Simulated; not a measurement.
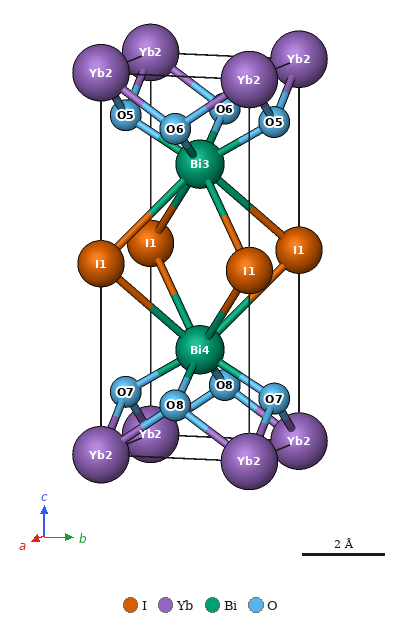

Figure 1. The structure of run A (ball-and-stick view of the cell of the calculation, seen slightly off an axis; atoms are numbered from 1 in the order of the input).

## Two runs on YbBi₂IO₄

System: YbBi₂IO₄ (P4/mmm, 8 atoms in the cell).
Method of run A: DFT, PBE, plane waves, PAW, Ueff = 3 eV on Yb f, no spin polarisation.

The structure derives from an entry of the Crystallography Open Database. Text and figures count atoms from 1; the logs count them from 0 in places.

**Input file, run A**
```yaml
crystal:
  lattice:
    - [3.843195, 0.0, 0.0]
    - [0.0, 3.843195, 0.0]
    - [0.0, 0.0, 9.469632]
  atoms:
    - { symbol: I, position: [0.0, 0.0, 0.5] }
    - { symbol: Yb, position: [0.0, 0.0, 0.0] }
    - { symbol: Bi, position: [0.5, 0.5, 0.7429] }
    - { symbol: Bi, position: [0.5, 0.5, 0.2571] }
    - { symbol: O, position: [0.5, 0.0, 0.862] }
    - { symbol: O, position: [0.0, 0.5, 0.862] }
    - { symbol: O, position: [0.5, 0.0, 0.138] }
    - { symbol: O, position: [0.0, 0.5, 0.138] }
  symmetry: { tolerance: 0.0003 }
kpoints:
  mp_grid: { grid: [5, 5, 2], shift: [0, 0, 0] }
magnetization:
  spin_polarized: false
scf:
  occupations: { method: fermi_dirac }
hamiltonian:
  pseudopotentials: { kind: paw }
  xc: pbe
  hubbard: { sites: [{ species: Yb, l: f, u_eff: 3.0 }], double_counting: amf }
basis:
  ecutwfc: 420
  ecutrho_ratio: 6
output:
  forces: true
  stress: true
  eigenvalues: true
  write_density: true
  write_potential: true
  elf: true
  volumetric_format: npy
relax:
  max_steps: 40
  cell: {}
```

Launched with:
```bash
dft run input.yaml --threads 1 --pin off --max-ram 2560MiB --backend cpu --events-out ev --progress --plain --runs-dir out
```

Hardware: 1 thread of AMD EPYC (Zen 5), 192 GiB of memory available, shared host.

**Output, shortened to warnings, some set-up lines, iterations and results (run A)**
```
Basis set: ecut = 420 eV, 2743 PW (Γ), exchange–correlation on 64×64×160 points (8 copies of the dense FFT grid, shifted against one another)
Symmetry: 16 space group operations
k-points: 12 of 50
Initial density: superposition of atomic densities (chi_scale 0.1, normalization cell, long waves of neutral atoms (reshape's long-wave potential 2.81 eV rms, cloud 2.14 Å wide))
[...]
SCF iter   1: F=—  HF=-48389.117114 eV  |F-HF|=—  |Δ(HF+E_count)|=         —  Δρ=7.44e-1  dr2=9.59e2  ethr=3.10e-3  ⟨swp⟩=9.7  Hψ=2848  notcnv=0
SCF iter   2: F=—  HF=-48709.423253 eV  |F-HF|=—  |Δ(HF+E_count)|=    3.20e2  Δρ=6.29e-1  dr2=8.79e2  ethr=3.10e-3  ⟨swp⟩=5.3  Hψ=3648  notcnv=0
SCF iter   3: F=—  HF=-48456.798345 eV  |F-HF|=—  |Δ(HF+E_count)|=    2.53e2  Δρ=3.02e-1  dr2=1.03e2  ethr=3.10e-3  ⟨swp⟩=6.2  Hψ=2876  notcnv=0
SCF iter   4: F=—  HF=-48382.424059 eV  |F-HF|=—  |Δ(HF+E_count)|=    7.44e1  Δρ=1.85e-1  dr2=4.95e1  ethr=3.10e-3  ⟨swp⟩=4.4  Hψ=2040  notcnv=0  defer=28
SCF iter   5: F=—  HF=-48384.186644 eV  |F-HF|=—  |Δ(HF+E_count)|=    1.76e0  Δρ=1.58e-1  dr2=4.27e1  ethr=3.10e-3  ⟨swp⟩=3.6  Hψ=1496  notcnv=0  defer=30
[... 134 lines ...]
SCF iter   9: F=—  HF=-48374.682344 eV  |F-HF|=—  |Δ(HF+E_count)|=  1.31e-10  Δρ=1.57e-7  dr2=6.95e-11  ethr=1.00e-12  ⟨swp⟩=7.0  Hψ=4519  notcnv=0
SCF iter  10: F=—  HF=-48374.682344 eV  |F-HF|=—  |Δ(HF+E_count)|=  7.35e-10  Δρ=2.70e-7  dr2=8.21e-11  ethr=1.00e-12  ⟨swp⟩=6.7  Hψ=3626  notcnv=0
SCF iter  11: F=-48374.682344 eV  HF=-48374.682344 eV  |F-HF|=1.02e-10  |Δ(HF+E_count)|=  7.86e-10  Δρ=1.11e-7  dr2=1.57e-11  ethr=1.00e-12  ⟨swp⟩=5.0  Hψ=3510  notcnv=0
SCF 9 converged in 11 iterations: F = -48374.682344 eV  dr2 = 1.57e-11
relax step   9: F+E_penalty+E_count = -48374.68234433 eV  Δ(F+E_penalty+E_count) = -2.671e-3 eV  max|allowed force component| = 8.960e-3 eV/Å  Δτ_max = 0.0000 Å  P = +0.028 …
basis re-selected at this cell: Δ(F+E_penalty+E_count) = -2.671e-3 eV, ΔP = +0.010 GPa vs the last step (what re-selecting the basis moved, of the pressure what is left beyond the Pulay correction that the steps carried, after the strain that the cell walked since its last selection, with what the …
SCF converged after 11 iterations
Free energy (F): -48374.682344 eV
Harris-Foulkes:  -48374.682344 eV  (|F-HF|=1.02e-10)
Internal energy: -48374.536317 eV  (E = F + TS)
E sigma→0 (E₀):  -48374.609331 eV
Entropy (-TS):   -0.146028 eV (-18.253 meV/atom)
Fermi energy:    9.688130 eV
--- Per-component energies (eV) ---
  E_band       = -498.272129
  E_kinetic    = 1857.019386
  E_local      = -14250.390434  (includes V_loc(G=0)·N_el)
  E_nonlocal   = 1742.699422
  E_hartree    = 6070.588655
  E_xc         = -897.133870
  E_vxc        = -1007.314288  (∫ρ·V_xc dr)
  E_hubbard    = -0.361010  (on-site DFT+U / exact-exchange correction)
  E_vhub       = -0.722020  (the Hubbard potential's part of the band-sum identity)
  E_paw        = -34107.514536  (= ΣΔE_a)
  E_vpaw       = -980.743128  (= ΣTr[D̂ρ^β])
  E_aug_tail   = 0.001920  (compensation charges beyond the density's cutoff)
  E_ewald      = -8789.445850
  E_smearing   = -0.146028  (= −TS)
  E_closure    = -0.000000  (closes the sum)
  Σ components = -48374.682344   (vs F -48374.682344, Δ=0.00e0)
DFT+U double counting: amf (around mean field; hamiltonian.hubbard.double_counting)
--- Forces (eV/Å), atoms counted from 1 ---
  atom   1  I      0.00000000     0.00000000     0.00000000
  atom   2  Yb     0.00000000     0.00000000     0.00000000
  atom   3  Bi    -0.00000000     0.00000000    -0.00896045
  atom   4  Bi     0.00000000     0.00000000     0.00896045
  atom   5  O      0.00000000     0.00000000     0.00528563
  atom   6  O      0.00000000    -0.00000000     0.00528563
  atom   7  O      0.00000000     0.00000000    -0.00528563
  atom   8  O      0.00000000    -0.00000000    -0.00528563
  max |Σ_I F_I| component: 1.73e-18 eV/Å
--- Stress (GPa, compression-positive) ---
        0.017770       0.000000       0.000000
[...]
```

The input of run B differs as follows (lines with − go, lines with + come):
```diff
-  hubbard: { sites: [{ species: Yb, l: f, u_eff: 3.0 }], double_counting: amf }
-  ecutrho_ratio: 6
```

What does this change do to the results?

The total energies belong to different models, so their difference says nothing on which is more stable or more accurate. The volume per atom goes from 18.91 to 19.02 Å³. The SCF takes 131 iterations over all geometry steps against 126. The two runs start from different initial densities, which also moves the count.

**Output, shortened to warnings, some set-up lines, iterations and results (run B)**
```
Basis set: ecut = 420 eV, 2743 PW (Γ), exchange–correlation on 54×54×128 points (8 copies of the dense FFT grid, shifted against one another)
Symmetry: 16 space group operations
k-points: 12 of 50
Initial density: superposition of atomic densities (neutral atoms: chi_scale 0, normalization atom), corrected by the library's trained network
[...]
SCF iter   1: F=—  HF=-48374.235519 eV  |F-HF|=—  |Δ(HF+E_count)|=         —  Δρ=3.01e-3  dr2=9.14e-3  ethr=1.77e-3  ⟨swp⟩=8.5  Hψ=2832  notcnv=0
SCF iter   2: F=—  HF=-48374.234755 eV  |F-HF|=—  |Δ(HF+E_count)|=   7.64e-4  Δρ=1.27e-3  dr2=7.29e-4  ethr=9.62e-6  ⟨swp⟩=3.0  Hψ=1458  notcnv=0  defer=1
SCF iter   3: F=—  HF=-48374.239312 eV  |F-HF|=—  |Δ(HF+E_count)|=   4.56e-3  Δρ=4.46e-3  dr2=2.05e-2  ethr=7.68e-7  ⟨swp⟩=3.0  Hψ=1679  notcnv=0  defer=1
SCF iter   4: F=—  HF=-48374.234818 eV  |F-HF|=—  |Δ(HF+E_count)|=   4.49e-3  Δρ=2.27e-3  dr2=7.62e-3  ethr=7.68e-7  ⟨swp⟩=2.2  Hψ=1231  notcnv=0  defer=1
SCF iter   5: F=—  HF=-48374.234452 eV  |F-HF|=—  |Δ(HF+E_count)|=   3.66e-4  Δρ=1.80e-3  dr2=4.80e-3  ethr=7.68e-7  ⟨swp⟩=2.0  Hψ=733  notcnv=0  defer=1
[... 145 lines ...]
SCF iter   9: F=—  HF=-48374.500172 eV  |F-HF|=—  |Δ(HF+E_count)|=  1.46e-11  Δρ=6.99e-7  dr2=2.03e-10  ethr=1.00e-12  ⟨swp⟩=1.0  Hψ=684  notcnv=0
SCF iter  10: F=—  HF=-48374.500172 eV  |F-HF|=—  |Δ(HF+E_count)|=  3.27e-10  Δρ=2.53e-7  dr2=1.10e-10  ethr=1.00e-12  ⟨swp⟩=2.0  Hψ=804  notcnv=0
SCF iter  11: F=-48374.500172 eV  HF=-48374.500172 eV  |F-HF|=2.91e-11  |Δ(HF+E_count)|=  1.46e-11  Δρ=8.02e-8  dr2=1.73e-11  ethr=1.00e-12  ⟨swp⟩=6.8  Hψ=4050  notcnv=0
SCF 12 converged in 11 iterations: F = -48374.500172 eV  dr2 = 1.73e-11
relax step  12: F+E_penalty+E_count = -48374.50017180 eV  Δ(F+E_penalty+E_count) = +2.183e-11 eV  max|allowed force component| = 4.304e-3 eV/Å  Δτ_max = 0.0000 Å  P = +0.027 …
basis re-selected at this cell: Δ(F+E_penalty+E_count) = +2.183e-11 eV, ΔP = -0.000 GPa vs the last step (what re-selecting the basis moved, of the pressure what is left beyond the Pulay correction that the steps carried, after the strain that the cell walked since its last selection, with what the …
SCF converged after 11 iterations
Free energy (F): -48374.500172 eV
Harris-Foulkes:  -48374.500172 eV  (|F-HF|=2.91e-11)
Internal energy: -48374.222064 eV  (E = F + TS)
E sigma→0 (E₀):  -48374.361118 eV
Entropy (-TS):   -0.278107 eV (-34.763 meV/atom)
Fermi energy:    9.538405 eV
--- Per-component energies (eV) ---
  E_band       = -498.487553
  E_kinetic    = 1855.250093
  E_local      = -14313.736217  (includes V_loc(G=0)·N_el)
  E_nonlocal   = 1746.957254
  E_hartree    = 6101.792934
  E_xc         = -896.224120
  E_vxc        = -1006.131275  (∫ρ·V_xc dr)
  E_paw        = -34109.887957  (= ΣΔE_a)
  E_vpaw       = -984.421770  (= ΣTr[D̂ρ^β])
  E_aug_tail   = 0.008878  (compensation charges beyond the density's cutoff)
  E_ewald      = -8758.382929
  E_smearing   = -0.278107  (= −TS)
  E_closure    = 0.000000  (closes the sum)
  Σ components = -48374.500172   (vs F -48374.500172, Δ=0.00e0)
--- Forces (eV/Å), atoms counted from 1 ---
  atom   1  I      0.00000000     0.00000000     0.00000000
  atom   2  Yb     0.00000000     0.00000000     0.00000000
  atom   3  Bi     0.00000000    -0.00000000    -0.00430396
  atom   4  Bi    -0.00000000     0.00000000     0.00430396
  atom   5  O     -0.00000000     0.00000000     0.00127812
  atom   6  O     -0.00000000    -0.00000000     0.00127812
  atom   7  O     -0.00000000     0.00000000    -0.00127812
  atom   8  O     -0.00000000     0.00000000    -0.00127812
  max |Σ_I F_I| component: 6.60e-28 eV/Å
--- Stress (GPa, compression-positive) ---
        0.020795       0.000000       0.000000
        0.000000       0.020795      -0.000000
        0.000000      -0.000000       0.038705
  P = ⅓ Tr σ = 0.0268 GPa (0.268 kbar)
--- Relaxed structure (9 steps of the walk, 8 accepted, 3 SCFs on fresh bases) ---
  F+E_penalty+E_count = -48374.50017180 eV   max|allowed force component| = 4.304e-3 eV/Å   (the final SCF, on the basis selected at the relaxed cell)
  cell:  # Å, volume = 152.1235 Å³
    - [3.9308148881181824, 1.42591484956642e-34, 0.0]
[...]
```

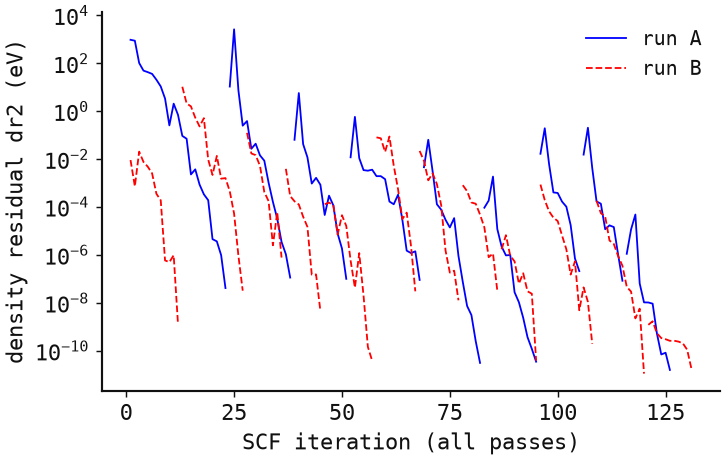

Figure 2. Convergence of the two runs: density residual dr2 against the SCF iteration. A break in a curve parts two SCF passes. Run A takes 126 iterations in all, and run B takes 131.

**The two runs side by side**

| quantity | run A | run B |
| --- | --- | --- |
| outcome | converged | converged |
| free energy per atom (eV) | −6046.8353 | −6046.8125 |
| energy per atom, smearing taken to zero (eV) | −6046.8262 | −6046.7951 |
| pressure (GPa) | 0.03 | 0.03 |
| volume per atom (Å³) | 18.91 | 19.02 |
| largest force (eV/Å) | 0.009 | 0.004 |
| SCF iterations | 126 | 131 |
| irreducible k-points | 12 | 12 |
| wall time (shared host) | 49 s | 49 s |

For both runs: The cell holds an odd number of electrons but the run has no spin polarisation. For run A: DFT+U on an f shell has many self-consistent states, and spin–orbit coupling is left out here. For run B: Spin–orbit coupling is left out, which matters for Bi.
